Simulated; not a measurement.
## Run report: TiSi63 (charge −1), single-point calculation (part 2 of 2)

Continued. System: TiSi63 (defect cell, 64 atoms in the cell, total charge −1). Method: DFT PBE, scalar-relativistic, plane waves, PAW, spin-polarised; cutoff 420 eV, 1×1×1 k-mesh, Gaussian smearing of 0.05 eV, collinear spins. The structure derives from a Materials Project entry.

**Output, continued**
```
--- Forces (eV/Å), atoms counted from 1 ---
  atom   1  Ti     0.07536776     0.13964093    -0.08179568
  atom   2  Si     0.03130913     0.01491865     0.09204964
  atom   3  Si    -0.03837434     0.03556696    -0.01108565
  atom   4  Si     0.03738843     0.05579158     0.00994948
  atom   5  Si    -0.04028192     0.02074465    -0.08002806
  atom   6  Si    -0.00202093    -0.03361906     0.00664095
  atom   7  Si    -0.05270955    -0.03486422     0.02372751
  atom   8  Si     0.02752933     0.02305832     0.00597124
  atom   9  Si     0.04618334     0.04117442     0.04608032
  atom  10  Si    -0.05331955    -0.06446333    -0.05356828
  atom  11  Si     0.00194338    -0.02840037     0.00467046
  atom  12  Si    -0.00652321     0.00834073     0.10578535
  atom  13  Si     0.12173172     0.04138461     0.03128782
  atom  14  Si     0.00267226    -0.00615002    -0.01012373
  atom  15  Si    -0.01012026    -0.01453093     0.01542766
  atom  16  Si    -0.01134525    -0.00215811     0.00060584
  atom  17  Si     0.02333798     0.05416181     0.02587326
  atom  18  Si     0.06160729     0.01929228     0.01498100
  atom  19  Si     0.00227841     0.00465831     0.01408009
  atom  20  Si     0.00799675    -0.00783337     0.00312238
  atom  21  Si    -0.00217087     0.02456230    -0.20271165
  atom  22  Si     0.00824248    -0.01098027     0.02354571
  atom  23  Si     0.01215172     0.00480070     0.04676501
  atom  24  Si     0.01433524    -0.01811120    -0.07379948
  atom  25  Si    -0.05589466    -0.08713872     0.00620271
  atom  26  Si     0.00249459     0.00785301     0.01017777
  atom  27  Si     0.03363416     0.03357259    -0.05915904
  atom  28  Si    -0.05696231    -0.05711891     0.18855749
  atom  29  Si    -0.00677040     0.01192586    -0.00840766
  atom  30  Si     0.03448862     0.05613836    -0.04322019
  atom  31  Si    -0.08722100    -0.06085750    -0.04079800
  atom  32  Si    -0.04747021    -0.01936270    -0.00725866
  atom  33  Si     0.01153025     0.02628607     0.04972443
  atom  34  Si     0.02196639    -0.09434203     0.03322377
  atom  35  Si    -0.01618280    -0.02548745    -0.00108356
  atom  36  Si    -0.04109019     0.01523583    -0.14199285
  atom  37  Si    -0.02614077     0.02777869    -0.01156442
  atom  38  Si    -0.00541560     0.00385876    -0.00888173
  atom  39  Si     0.04386280     0.01205728    -0.01609387
  atom  40  Si    -0.01840945     0.01549253     0.01941225
  atom  41  Si     0.00264414     0.00799043     0.01356023
  atom  42  Si     0.02573335    -0.00208295     0.00882818
  atom  43  Si     0.04187384    -0.06812230     0.10780496
  atom  44  Si     0.07054170    -0.05207085    -0.02663732
  atom  45  Si    -0.03088091     0.03238358    -0.02343241
  atom  46  Si     0.00019092    -0.01562598     0.00740685
  atom  47  Si     0.00569799     0.03982751    -0.01759047
  atom  48  Si    -0.06374649    -0.05361227     0.05026435
  atom  49  Si    -0.08658755     0.05105519    -0.04159107
  atom  50  Si    -0.02925263    -0.01622910    -0.01264371
  atom  51  Si    -0.00320317     0.01057985    -0.00251538
  atom  52  Si    -0.05791398    -0.09456619    -0.11948275
  atom  53  Si    -0.01030948     0.02203369    -0.00255280
  atom  54  Si     0.01122923     0.02625292     0.02033435
  atom  55  Si     0.07251098    -0.02778814     0.07399661
  atom  56  Si     0.00664421    -0.02296572     0.03340475
  atom  57  Si    -0.00901353    -0.03033392     0.00764972
  atom  58  Si    -0.06530100     0.03556835    -0.02199625
  atom  59  Si    -0.02863544    -0.00335730    -0.07598153
  atom  60  Si     0.04203925     0.01581155     0.02352333
  atom  61  Si     0.02331767    -0.00303301    -0.00225638
  atom  62  Si     0.01445679    -0.02875187     0.01950704
  atom  63  Si     0.04357040     0.00718427    -0.03953428
  atom  64  Si    -0.01924102     0.03696961     0.09364660
  max |Σ_I F_I| component: 5.95e-6 eV/Å
--- Band table (eV) ---
  k-point 0 ↑: bands = ["-50.7422", "-27.0946", "-27.0902", "-26.9703", "-6.1692", "-5.5121", "-5.4691", "-5.1639", "-4.9423", "-4.9265", "-4.9065", "-4.8299", "-4.8114", "-4.7086", "-4.2977", "-4.2875", "-4.2528", "-4.2400", "-4.2230", "-4.1630", "-4.1585", "-4.0974", "-3.7150", "-3.2847", "-3.2748", "-3.2721", "-3.2319", "-3.2150", "-2.8625", "-2.4127", "-2.3870", "-2.3729", "-2.2383", "-2.0455", "-2.0214", "-1.9693", "-1.9498", "-1.9261", "-1.9160", "-1.7356",
      "-1.7129", "-1.6434", "-1.6179", "-1.1851", "-0.8760", "-0.8419", "-0.8265", "-0.6969", "-0.5747", "-0.4167", "-0.3424", "-0.2630", "-0.1834", "0.1422", "0.3301", "0.4627", "0.6109", "0.7382", "0.8133", "0.9983", "1.0799", "1.0882", "1.1130", "1.1591", "1.2324", "1.4123", "1.5105", "1.5284", "1.5894", "1.6357", "1.6575", "1.7779", "1.8853", "1.9286", "1.9739", "1.9815", "2.0325", "2.1170", "2.1565", "2.3140",
      "2.3713", "2.3881", "2.4610", "2.5206", "2.5887", "2.7462", "2.9656", "2.9732", "2.9806", "3.0136", "3.0862", "3.0910", "3.1416", "3.1812", "3.2562", "3.3589", "3.3743", "3.3962", "3.4533", "3.5008", "3.5250", "3.5560", "3.5634", "3.6254", "3.6571", "3.7028", "3.7674", "3.7847", "3.8456", "3.8783", "3.9968", "4.0943", "4.2385", "4.2517", "4.2563", "4.2930", "4.3046", "4.3598", "4.3880", "4.4084",
      "4.4819", "4.5665", "4.6885", "4.8205", "4.8356", "4.9746", "5.0846", "5.1161", "5.2826", "5.2994", "5.4210", "5.4661", "6.3749", "6.5131", "6.5789", "6.7010", "6.7191", "6.7689", "6.8750", "6.9471", "7.0349", "7.1209", "7.1707", "7.1910", "7.2194", "7.3352", "7.3916", "7.4099", "7.4655", "7.4721", "7.5479", "7.5872", "7.7760", "7.8211", "7.8897", "7.9286", "7.9570", "7.9973", "8.1432", "8.1675",
      "8.2507", "8.2779", "8.3185", "8.3658", "8.3706", "8.4070", "8.4907", "8.5087", "8.5445", "8.6037", "8.6663", "8.7540", "8.7884", "8.8130", "8.8374", "8.8833", "8.9319", "8.9512", "9.0726", "9.0840", "9.1597", "9.1884", "9.2486", "9.2967", "9.3466", "9.3808", "9.4443", "9.4791", "9.5030", "9.5103", "9.5370", "9.5528", "9.5801", "9.6201", "9.6552", "9.7042", "9.7600"]
  k-point 0 ↓: bands = ["-50.2787", "-26.7999", "-26.6805", "-26.2724", "-6.1640", "-5.5060", "-5.4648", "-5.1592", "-4.9386", "-4.9214", "-4.9016", "-4.8246", "-4.8049", "-4.7036", "-4.2945", "-4.2818", "-4.2477", "-4.2345", "-4.2189", "-4.1589", "-4.1549", "-4.0921", "-3.7079", "-3.2805", "-3.2716", "-3.2671", "-3.2276", "-3.2076", "-2.8537", "-2.4072", "-2.3827", "-2.3681", "-2.2312", "-2.0433", "-2.0175", "-1.9654", "-1.9441", "-1.9219", "-1.9086", "-1.7303",
      "-1.7081", "-1.6377", "-1.6137", "-1.1745", "-0.8718", "-0.8373", "-0.8226", "-0.6916", "-0.5694", "-0.4115", "-0.3376", "-0.2589", "-0.1752", "0.1543", "0.3350", "0.4709", "0.6176", "0.7421", "0.8191", "1.0035", "1.0844", "1.0930", "1.1209", "1.1670", "1.2395", "1.4199", "1.5167", "1.5379", "1.5927", "1.6425", "1.6659", "1.7859", "1.8910", "1.9382", "1.9849", "1.9915", "2.0397", "2.1231", "2.1698", "2.3274",
      "2.3797", "2.3966", "2.4692", "2.5318", "2.5985", "2.7572", "2.9712", "2.9786", "2.9866", "3.0210", "3.0956", "3.1001", "3.1517", "3.1866", "3.2603", "3.3709", "3.3906", "3.4087", "3.4596", "3.5055", "3.5359", "3.5636", "3.5701", "3.6312", "3.6637", "3.7102", "3.7773", "3.7981", "3.8584", "3.8880", "4.0149", "4.1121", "4.2470", "4.2591", "4.2613", "4.3024", "4.3138", "4.3644", "4.3943", "4.4328",
      "4.4900", "4.5824", "4.7054", "4.8395", "4.8707", "4.9824", "5.0928", "5.1269", "5.2944", "5.3678", "5.4566", "5.5344", "6.5795", "6.6243", "6.7112", "6.7260", "6.7496", "6.8048", "6.9551", "7.0763", "7.1021", "7.1599", "7.2063", "7.2367", "7.3482", "7.3775", "7.4262", "7.4436", "7.4874", "7.5418", "7.5896", "7.6295", "7.8095", "7.8858", "7.9394", "7.9753", "7.9884", "8.0392", "8.1626", "8.1775",
      "8.2580", "8.2945", "8.3317", "8.3764", "8.3925", "8.4198", "8.5218", "8.5274", "8.5914", "8.6282", "8.6786", "8.7788", "8.7982", "8.8221", "8.8458", "8.8936", "8.9431", "8.9590", "9.0920", "9.0999", "9.1998", "9.2233", "9.2685", "9.3223", "9.3608", "9.3915", "9.4668", "9.4863", "9.5117", "9.5216", "9.5474", "9.5695", "9.5903", "9.6309", "9.6701", "9.7182", "9.7827"]
--- Löwdin populations: 64 sites ---
  site symbol       q [e]    m [muB]
     0     Ti     11.2880     0.6595
     1     Si      3.9561     0.0131
     2     Si      3.9683     0.0008
     3     Si      3.9761     0.0052
     4     Si      3.9584     0.0053
     5     Si      3.9749     0.0022
     6     Si      3.9735     0.0043
     7     Si      3.9660     0.0013
     8     Si      3.9613     0.0109
     9     Si      3.9693     0.0044
    10     Si      3.9672     0.0041
    11     Si      3.9449     0.0106
    12     Si      3.9565     0.0165
    13     Si      3.9666     0.0005
    14     Si      3.9659     0.0006
    15     Si      3.9677     0.0037
    16     Si      3.9637     0.0028
    17     Si      3.9650     0.0070
    18     Si      3.9661     0.0019
    19     Si      3.9704     0.0048
    20     Si      4.2252    -0.0070
    21     Si      3.9684     0.0049
    22     Si      3.9741     0.0072
    23     Si      3.9749     0.0035
    24     Si      3.9665     0.0044
    25     Si      3.9676     0.0019
    26     Si      3.9727    -0.0005
    27     Si      4.2108     0.0045
    28     Si      3.9690     0.0026
    29     Si      3.9747     0.0026
    30     Si      3.9651     0.0011
    31     Si      3.9732     0.0004
    32     Si      4.2245    -0.0172
    33     Si      3.9569     0.0042
    34     Si      3.9724     0.0020
    35     Si      3.9614     0.0085
    36     Si      3.9751     0.0022
    37     Si      3.9731     0.0000
    38     Si      3.9659     0.0024
    39     Si      3.9772     0.0053
    40     Si      3.9756     0.0062
    41     Si      3.9684     0.0017
    42     Si      3.9628     0.0182
    43     Si      3.9739     0.0177
    44     Si      3.9713     0.0019
    45     Si      3.9714     0.0062
    46     Si      3.9690     0.0031
    47     Si      3.9525     0.0108
    48     Si      3.9754     0.0269
    49     Si      3.9733     0.0069
    50     Si      3.9726     0.0027
    51     Si      3.9676     0.0093
    52     Si      3.9781     0.0059
    53     Si      3.9696     0.0039
    54     Si      4.2211    -0.0158
    55     Si      3.9757    -0.0014
    56     Si      3.9711     0.0038
    57     Si      3.9558     0.0036
    58     Si      3.9661     0.0023
    59     Si      3.9761     0.0056
    60     Si      3.9690     0.0016
    61     Si      3.9689     0.0006
    62     Si      3.9673     0.0072
    63     Si      3.9526     0.0126
  spilling = 0.010264 (of n_electrons = 265.000000)
--- Bader charges: 64 sites ---
  site symbol  charge [e]  shift [e]    m [muB]
     0     Ti      1.1720     0.0021     0.5493
     1     Si     -0.0053     0.0007     0.0141
     2     Si     -0.0200     0.0012     0.0011
     3     Si     -0.0287     0.0010     0.0055
     4     Si     -0.0082     0.0009     0.0057
     5     Si     -0.0239     0.0002     0.0009
     6     Si     -0.0207     0.0003     0.0048
     7     Si     -0.0139     0.0001     0.0030
     8     Si     -0.0616     0.0069     0.0099
     9     Si     -0.0150     0.0007     0.0086
    10     Si     -0.0181     0.0007     0.0040
    11     Si      0.0285     0.0026     0.0098
    12     Si     -0.0163     0.0010     0.0130
    13     Si     -0.0235     0.0011     0.0013
    14     Si     -0.0292     0.0024    -0.0002
    15     Si     -0.0244     0.0015     0.0021
    16     Si     -0.0041     0.0013     0.0031
    17     Si     -0.0110     0.0005     0.0061
    18     Si     -0.0211     0.0014     0.0015
    19     Si     -0.0261     0.0010     0.0045
    20     Si     -0.2574     0.0142     0.0374
    21     Si     -0.0243     0.0018     0.0037
    22     Si     -0.0246     0.0005     0.0053
    23     Si     -0.0396     0.0022     0.0075
    24     Si     -0.0289     0.0024     0.0056
    25     Si     -0.0210     0.0008     0.0020
    26     Si     -0.0252     0.0004     0.0011
    27     Si     -0.2574     0.0092     0.0494
    28     Si     -0.0280     0.0017     0.0051
    29     Si     -0.0267     0.0008     0.0056
    30     Si     -0.0270     0.0015     0.0028
    31     Si     -0.0499     0.0018     0.0032
    32     Si     -0.3124     0.0098     0.0179
    33     Si     -0.0178     0.0005     0.0050
    34     Si     -0.0168     0.0003     0.0036
    35     Si     -0.0185     0.0032     0.0109
    36     Si     -0.0162     0.0003     0.0049
    37     Si     -0.0181     0.0005     0.0011
    38     Si     -0.0042     0.0003     0.0041
    39     Si     -0.0128     0.0011     0.0077
    40     Si     -0.0198     0.0006     0.0052
    41     Si     -0.0049     0.0007     0.0037
    42     Si     -0.0271     0.0016     0.0139
    43     Si     -0.0068     0.0008     0.0170
    44     Si     -0.0176     0.0006     0.0030
    45     Si     -0.0023     0.0014     0.0048
    46     Si     -0.0118     0.0005     0.0024
    47     Si     -0.0057     0.0022     0.0060
    48     Si     -0.0297     0.0007     0.0179
    49     Si     -0.0174     0.0007     0.0061
    50     Si     -0.0091     0.0004     0.0023
    51     Si     -0.0178     0.0027     0.0069
    52     Si     -0.0213     0.0004     0.0085
    53     Si     -0.0036     0.0012     0.0057
    54     Si     -0.3095     0.0092     0.0173
    55     Si     -0.0195     0.0005     0.0009
    56     Si     -0.0154     0.0003     0.0036
    57     Si     -0.0164     0.0011     0.0042
    58     Si     -0.0002     0.0014     0.0074
    59     Si     -0.0164     0.0003     0.0039
    60     Si     -0.0142     0.0002     0.0024
    61     Si     -0.0129     0.0003     0.0029
    62     Si     -0.0035     0.0004     0.0079
    63     Si      0.0004     0.0021     0.0132
  estimated error of the sums over rays = 5.2e-4 e
```

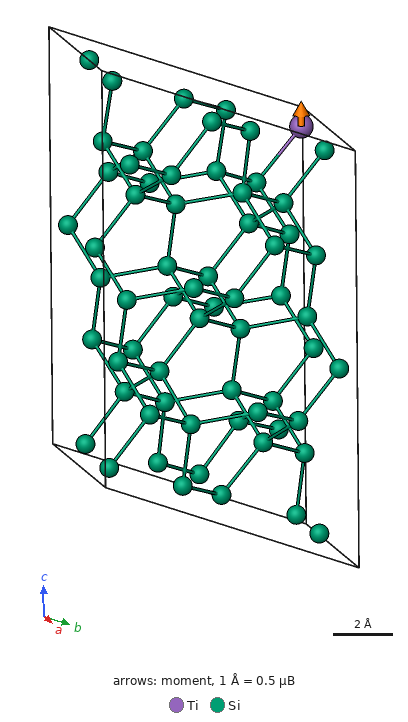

Figure 1. Magnetic moments of the sites as orange arrows (ball-and-stick view of the cell of the calculation, seen slightly off an axis); small moments hardly show. The run is collinear, so the axis drawn is arbitrary. Site moments: Ti1 (0.44 μB). They are counted near the atoms and needn't add up to the moment of the cell. Atoms are counted from 1 in the order of the input.

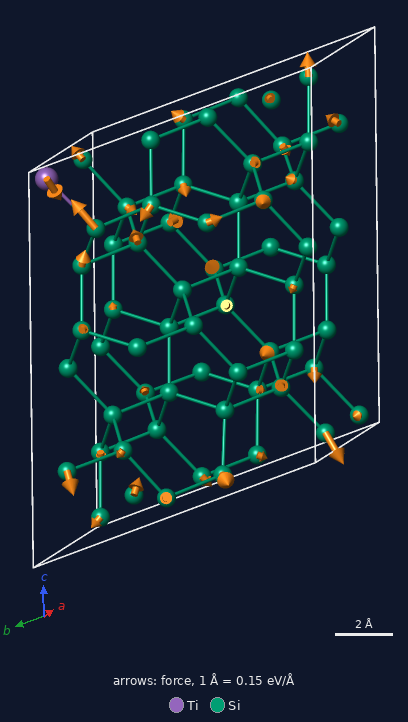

Figure 2. Forces on the atoms as orange arrows (ball-and-stick view of the cell of the calculation, seen at an oblique angle); the smallest are left out. The largest act on Si21, Si28 (0.21 eV/Å); Ti1 (0.18 eV/Å); Si52 (0.16 eV/Å); Si36 (0.15 eV/Å), among others. Atoms are counted from 1 in the order of the input and aren't labelled in the picture. 

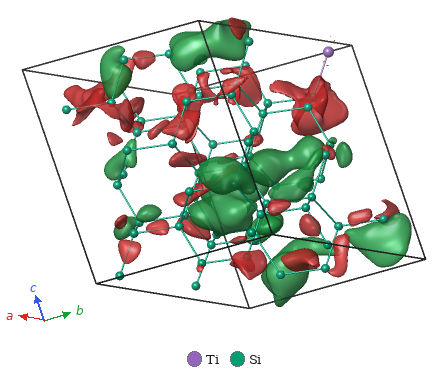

Figure 3. Isosurfaces of the spin density (up minus down) at +0.0004 (green) and −0.0004 e/Å³ (red), seen at an oblique angle. Sticks mark near contacts. The outline is the calculation cell. The largest spin moments sit on Ti: +0.4 μB in one cell of 64 atoms. The cell of the calculation (64 atoms) carries 1.0 μB net. The plotted fields are those of the smooth pseudo-waves, so they aren't physical inside the PAW spheres.

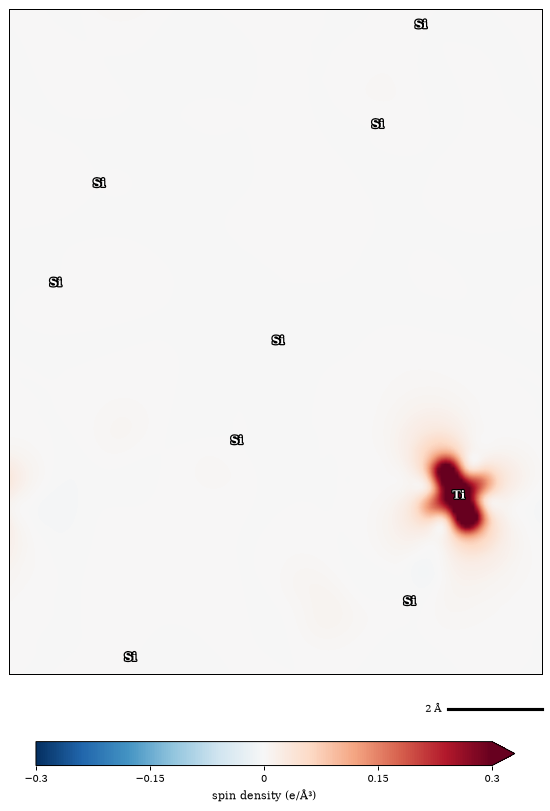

Figure 4. Spin density on the (100) plane of the calculation cell. The section cuts through Ti and Si sites. The largest spin moments sit on Ti: +0.4 μB in one cell of 64 atoms. The cell of the calculation (64 atoms) carries 1.0 μB net.

**Key numbers**

| quantity | value |
| --- | --- |
| outcome | converged |
| electrons treated | 265 |
| free energy | −42539.8872 eV |
| Fermi energy | 6.444 eV |
| gap on the k-point mesh | 0.14 eV |
| net moment of the cell | 1.00 μB |
| integrated absolute moment | 1.24 μB |
| largest force (length of the vector) | 0.205 eV/Å |
| wall time | 4.3 min (CPU time 17 min) |
| peak memory | 1.9 GiB |

Warnings of the run: no lower state was ruled out. The cell is charged and computed with a neutralising background, so its energy and pressure depend on the cell and aren't those of a real crystal. The mesh needn't hold the band edges, so the true gap of this method can differ. The k-point mesh may be coarse for a cell of this size, so the results may not be converged.

Hardware: 4 threads of Arm Neoverse V2. The host was shared with other jobs. The program was a development build.
